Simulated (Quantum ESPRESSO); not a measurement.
**Single-point calculation of SiC (part 1 of 2)**

System: SiC (P6₃mc, 12 atoms in the cell).
Method: Kohn-Sham DFT of a periodic cell, PBEsol, GBRV 1.5 PBEsol, no spin polarisation (Quantum ESPRESSO 7.5).

The structure derives from an entry of the Crystallography Open Database.

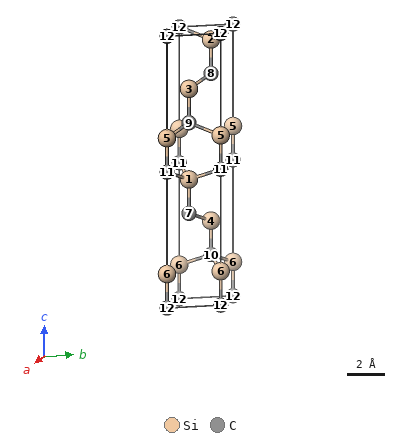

**Figure 1.** The structure (ball-and-stick view of the cell of the calculation, seen slightly off an axis; atoms are numbered from 1 in the order of the input). Near neighbours in the crystal (not all of them lie inside the picture): Si has 4 C at 1.90 Å; C has 4 Si at 1.90 Å.

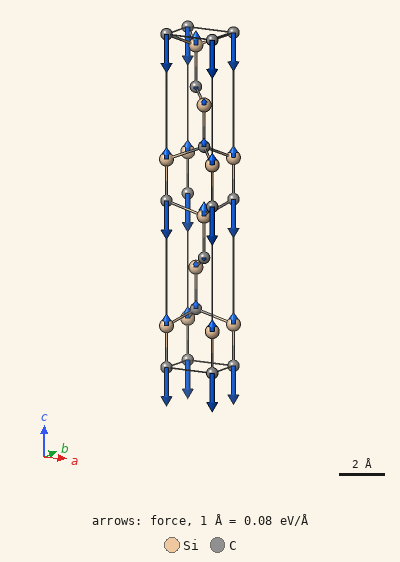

**Figure 2.** Forces on the atoms as blue arrows (ball-and-stick view of the cell of the calculation, seen slightly off an axis). The largest act on C11, C12 (0.14 eV/Å); Si1, Si2 (0.05 eV/Å); Si5, Si6 (0.05 eV/Å). Atoms are counted from 1 in the order of the input and aren't labelled in the picture. The geometry is not a stationary point of this energy.

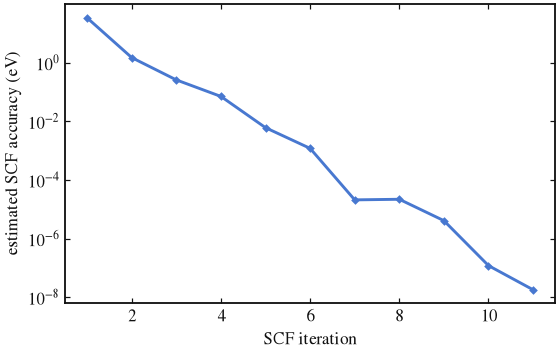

**Figure 3.** Convergence of the self-consistent field: estimated SCF accuracy against the iteration. The field takes 11 iterations in all.

The input that produced these results follows, with the program's output.

**Input file**
```
&CONTROL
  calculation = 'scf'
  prefix = 'pwscf'
  outdir = './tmp'
  pseudo_dir = './pseudo'
  tprnfor = .true.
  tstress = .true.
  disk_io = 'nowf'
/
&SYSTEM
  ibrav = 0
  nat = 12
  ntyp = 2
  ecutwfc = 45
  ecutrho = 720
  nbnd = 33
  occupations = 'smearing'
  smearing = 'fd'
  degauss = 0.00367493
/
&ELECTRONS
  conv_thr = 2.4d-09
  electron_maxstep = 120
  mixing_beta = 0.5
/
ATOMIC_SPECIES
Si    28.0850 si_pbesol_v1.uspp.F.UPF
C     12.0110 c_pbesol_v1.2.uspp.F.UPF
CELL_PARAMETERS angstrom
   3.0950000000    0.0000000000    0.0000000000
  -1.5475000000    2.6803486247    0.0000000000
   0.0000000000    0.0000000000   15.1700000000
ATOMIC_POSITIONS crystal
Si     0.6666666667    0.3333333333    0.4583000000
Si     0.3333333333    0.6666666667    0.9583000000
Si     0.6666666667    0.3333333333    0.7917000000
Si     0.3333333333    0.6666666667    0.2917000000
Si     0.0000000000    0.0000000000    0.6250000000
Si     0.0000000000    0.0000000000    0.1250000000
C      0.6666666667    0.3333333333    0.3333000000
C      0.3333333333    0.6666666667    0.8333000000
C      0.6666666667    0.3333333333    0.6667000000
C      0.3333333333    0.6666666667    0.1667000000
C      0.0000000000    0.0000000000    0.5000000000
C      0.0000000000    0.0000000000    0.0000000000
K_POINTS automatic
10 10 2 0 0 0
```

Run as:
```bash
OMP_NUM_THREADS=1 pw.x -in pw.in > pw.out
```

**What the program printed**
```
This program is part of the open-source Quantum ESPRESSO suite
     for quantum simulation of materials; please cite
         "P. Giannozzi et al., J. Phys.:Condens. Matter 21 395502 (2009);
         "P. Giannozzi et al., J. Phys.:Condens. Matter 29 465901 (2017);
         "P. Giannozzi et al., J. Chem. Phys. 152 154105 (2020);
          URL
     in publications or presentations arising from this work. More details at

     Message from routine setup:
     using ibrav=0 with symmetry is DISCOURAGED, use correct ibrav instead

     G-vector sticks info
     --------------------
     sticks:   dense  smooth     PW     G-vecs:    dense   smooth      PW
     Sum        1675     421    121               276551    34599    5707

     Using Slab Decomposition

     bravais-lattice index     =            0
     lattice parameter (alat)  =       5.8487  a.u.
     unit-cell volume          =     849.2472 (a.u.)^3
     number of atoms/cell      =           12
     number of atomic types    =            2
     number of electrons       =        48.00
     number of Kohn-Sham states=           33
     kinetic-energy cutoff     =      45.0000  Ry
     charge density cutoff     =     720.0000  Ry
     scf convergence threshold =      2.4E-09
     mixing beta               =       0.5000
     number of iterations used =            8  plain     mixing
     Exchange-correlation= SLA  PW   PSX  PSC
                           (   1   4  10   8   0   0   0)

     celldm(1)=   5.848702  celldm(2)=   0.000000  celldm(3)=   0.000000
     celldm(4)=   0.000000  celldm(5)=   0.000000  celldm(6)=   0.000000

     crystal axes: (cart. coord. in units of alat)
               a(1) = (   1.000000   0.000000   0.000000 )
               a(2) = (  -0.500000   0.866025   0.000000 )
               a(3) = (   0.000000   0.000000   4.901454 )

     reciprocal axes: (cart. coord. in units 2 pi/alat)
               b(1) = (  1.000000  0.577350 -0.000000 )
               b(2) = (  0.000000  1.154701  0.000000 )
               b(3) = (  0.000000 -0.000000  0.204021 )

     PseudoPot. # 1 for Si read from file:
     si_pbesol_v1.uspp.F.UPF
     Pseudo is Ultrasoft + core correction, Zval =  4.0
     Generated by new atomic code, or converted to UPF format
     Using radial grid of  899 points,  6 beta functions with:
                l(1) =   0
                l(2) =   0
                l(3) =   1
                l(4) =   1
                l(5) =   2
                l(6) =   2
     Q(r) pseudized with  8 coefficients,  rinner =    0.900   0.900   0.900
                                                       0.900   0.900

     PseudoPot. # 2 for C  read from file:
     c_pbesol_v1.2.uspp.F.UPF
     Pseudo is Ultrasoft + core correction, Zval =  4.0
     Generated by new atomic code, or converted to UPF format
     Using radial grid of  721 points,  4 beta functions with:
                l(1) =   0
                l(2) =   0
                l(3) =   1
                l(4) =   1
     Q(r) pseudized with  8 coefficients,  rinner =    1.100   1.100   1.100

     atomic species   valence    mass     pseudopotential
     Si                4.00    28.08500     Si( 1.00)
     C                 4.00    12.01100     C ( 1.00)

     12 Sym. Ops. (no inversion) found ( 6 have fractional translation)

   Cartesian axes

     site n.     atom                  positions (alat units)
         1        Si     tau(   1) = (   0.5000000   0.2886751   2.2463363  )
         2        Si     tau(   2) = (  -0.0000000   0.5773503   4.6970633  )
         3        Si     tau(   3) = (   0.5000000   0.2886751   3.8804811  )
         4        Si     tau(   4) = (  -0.0000000   0.5773503   1.4297541  )
         5        Si     tau(   5) = (   0.0000000   0.0000000   3.0634087  )
         6        Si     tau(   6) = (   0.0000000   0.0000000   0.6126817  )
         7        C      tau(   7) = (   0.5000000   0.2886751   1.6336546  )
         8        C      tau(   8) = (  -0.0000000   0.5773503   4.0843816  )
         9        C      tau(   9) = (   0.5000000   0.2886751   3.2677994  )
        10        C      tau(  10) = (  -0.0000000   0.5773503   0.8170724  )
        11        C      tau(  11) = (   0.0000000   0.0000000   2.4507270  )
        12        C      tau(  12) = (   0.0000000   0.0000000   0.0000000  )

     number of k points=    28  Fermi-Dirac smearing, width (Ry)=  0.0037
                       cart. coord. in units 2pi/alat
        k(    1) = (   0.0000000   0.0000000   0.0000000), wk =   0.0100000
        k(    2) = (   0.0000000   0.0000000  -0.1020105), wk =   0.0100000
        k(    3) = (   0.0000000   0.1154701   0.0000000), wk =   0.0600000
        k(    4) = (   0.0000000   0.1154701  -0.1020105), wk =   0.0600000
        k(    5) = (   0.0000000   0.2309401   0.0000000), wk =   0.0600000
        k(    6) = (   0.0000000   0.2309401  -0.1020105), wk =   0.0600000
        k(    7) = (   0.0000000   0.3464102   0.0000000), wk =   0.0600000
        k(    8) = (   0.0000000   0.3464102  -0.1020105), wk =   0.0600000
        k(    9) = (   0.0000000   0.4618802   0.0000000), wk =   0.0600000
        k(   10) = (   0.0000000   0.4618802  -0.1020105), wk =   0.0600000
        k(   11) = (   0.0000000  -0.5773503   0.0000000), wk =   0.0300000
        k(   12) = (   0.0000000  -0.5773503  -0.1020105), wk =   0.0300000
        k(   13) = (   0.1000000   0.1732051   0.0000000), wk =   0.0600000
        k(   14) = (   0.1000000   0.1732051  -0.1020105), wk =   0.0600000
        k(   15) = (   0.1000000   0.2886751   0.0000000), wk =   0.1200000
        k(   16) = (   0.1000000   0.2886751  -0.1020105), wk =   0.1200000
        k(   17) = (   0.1000000   0.4041452   0.0000000), wk =   0.1200000
        k(   18) = (   0.1000000   0.4041452  -0.1020105), wk =   0.1200000
        k(   19) = (   0.1000000   0.5196152   0.0000000), wk =   0.1200000
        k(   20) = (   0.1000000   0.5196152  -0.1020105), wk =   0.1200000
        k(   21) = (   0.2000000   0.3464102   0.0000000), wk =   0.0600000
        k(   22) = (   0.2000000   0.3464102  -0.1020105), wk =   0.0600000
        k(   23) = (   0.2000000   0.4618802   0.0000000), wk =   0.1200000
        k(   24) = (   0.2000000   0.4618802  -0.1020105), wk =   0.1200000
        k(   25) = (   0.2000000   0.5773503   0.0000000), wk =   0.0600000
        k(   26) = (   0.2000000   0.5773503  -0.1020105), wk =   0.0600000
        k(   27) = (   0.3000000   0.5196152   0.0000000), wk =   0.0600000
        k(   28) = (   0.3000000   0.5196152  -0.1020105), wk =   0.0600000

     Dense  grid:   276551 G-vectors     FFT dimensions: (  50,  50, 250)

     Smooth grid:    34599 G-vectors     FFT dimensions: (  25,  25, 128)

     Initial potential from superposition of free atoms

     starting charge      47.9959, renormalised to      48.0000
     Starting wfcs are   48 randomized atomic wfcs

     Self-consistent Calculation

     iteration #  1     ecut=    45.00 Ry     beta= 0.50
     Davidson diagonalization with overlap
     ethr =  1.00E-02,  avg # of iterations =  3.2

     total energy              =    -125.84221467 Ry
     estimated scf accuracy    <       2.48950482 Ry

     iteration #  2     ecut=    45.00 Ry     beta= 0.50
     Davidson diagonalization with overlap
     ethr =  5.19E-03,  avg # of iterations =  2.0

     total energy              =    -126.43694505 Ry
     estimated scf accuracy    <       0.10805283 Ry

     iteration #  3     ecut=    45.00 Ry     beta= 0.50
     Davidson diagonalization with overlap
     ethr =  2.25E-04,  avg # of iterations =  6.9

     total energy              =    -126.43967017 Ry
     estimated scf accuracy    <       0.01925558 Ry

     iteration #  4     ecut=    45.00 Ry     beta= 0.50
     Davidson diagonalization with overlap
     ethr =  4.01E-05,  avg # of iterations =  3.6

     total energy              =    -126.44258996 Ry
     estimated scf accuracy    <       0.00524256 Ry

     iteration #  5     ecut=    45.00 Ry     beta= 0.50
     Davidson diagonalization with overlap
     ethr =  1.09E-05,  avg # of iterations =  3.8

     total energy              =    -126.44284606 Ry
     estimated scf accuracy    <       0.00045178 Ry

     iteration #  6     ecut=    45.00 Ry     beta= 0.50
     Davidson diagonalization with overlap
     ethr =  9.41E-07,  avg # of iterations =  5.4

     total energy              =    -126.44305092 Ry
     estimated scf accuracy    <       0.00009137 Ry

     iteration #  7     ecut=    45.00 Ry     beta= 0.50
     Davidson diagonalization with overlap
     ethr =  1.90E-07,  avg # of iterations =  2.7

     total energy              =    -126.44307810 Ry
     estimated scf accuracy    <       0.00000151 Ry

     iteration #  8     ecut=    45.00 Ry     beta= 0.50
     Davidson diagonalization with overlap
     ethr =  3.14E-09,  avg # of iterations =  4.5

     total energy              =    -126.44307978 Ry
     estimated scf accuracy    <       0.00000161 Ry

     iteration #  9     ecut=    45.00 Ry     beta= 0.50
     Davidson diagonalization with overlap
     ethr =  3.14E-09,  avg # of iterations =  1.1

     total energy              =    -126.44307973 Ry
     estimated scf accuracy    <       0.00000030 Ry

     iteration # 10     ecut=    45.00 Ry     beta= 0.50
     Davidson diagonalization with overlap
     ethr =  6.15E-10,  avg # of iterations =  2.0

     total energy              =    -126.44307982 Ry
     estimated scf accuracy    <          9.1E-09 Ry

     iteration # 11     ecut=    45.00 Ry     beta= 0.50
     Davidson diagonalization with overlap
     ethr =  1.90E-11,  avg # of iterations =  2.6

     End of self-consistent calculation

          k = 0.0000 0.0000 0.0000 (  4357 PWs)   bands (ev):

    -6.0889  -5.5742  -5.5302  -4.0467  -4.0151  -2.5244   0.6994   3.0483
     3.0809   6.8533   6.8696   8.1252   8.1252   8.3110   8.3110   8.4238
     8.4238   8.8891   8.8891   8.9803   8.9803   9.2353   9.2813   9.2813
    14.2604  14.4314  14.8376  15.3480  15.3834  15.7453  16.0339  16.0340
    16.4895

          k = 0.0000 0.0000-0.1020 (  4346 PWs)   bands (ev):

    -5.9540  -5.9540  -4.8984  -4.8984  -3.0720  -3.0720   1.4653   1.4653
     4.9434   4.9434   8.1843   8.1843   8.1843   8.1843   8.5055   8.5055
     8.6365   8.6365   8.6365   8.6365   9.1845   9.1845   9.1845   9.1845
    14.3273  14.3273  15.0700  15.0700  15.7268  15.7268  16.1280  16.1280
    16.1281

          k = 0.0000 0.1155 0.0000 (  4335 PWs)   bands (ev):

    -5.9167  -5.4045  -5.3600  -3.8855  -3.8534  -2.3796   0.8568   3.1588
     3.1910   6.7559   6.7890   7.1826   7.4921   7.5910   7.7972   8.0531
     8.1339   8.2688   8.3552   8.6623   8.7514   8.8207   9.1240   9.2080
    14.5583  14.7935  14.9666  15.4683  15.6037  15.7004  15.9452  16.0588
    16.2910

          k = 0.0000 0.1155-0.1020 (  4334 PWs)   bands (ev):
```

Cost: the PBEsol single point behind this (12 atoms in its input) took 2 min of wall time on one thread of Arm Neoverse V1. The host was shared with other jobs, which can slow a run.
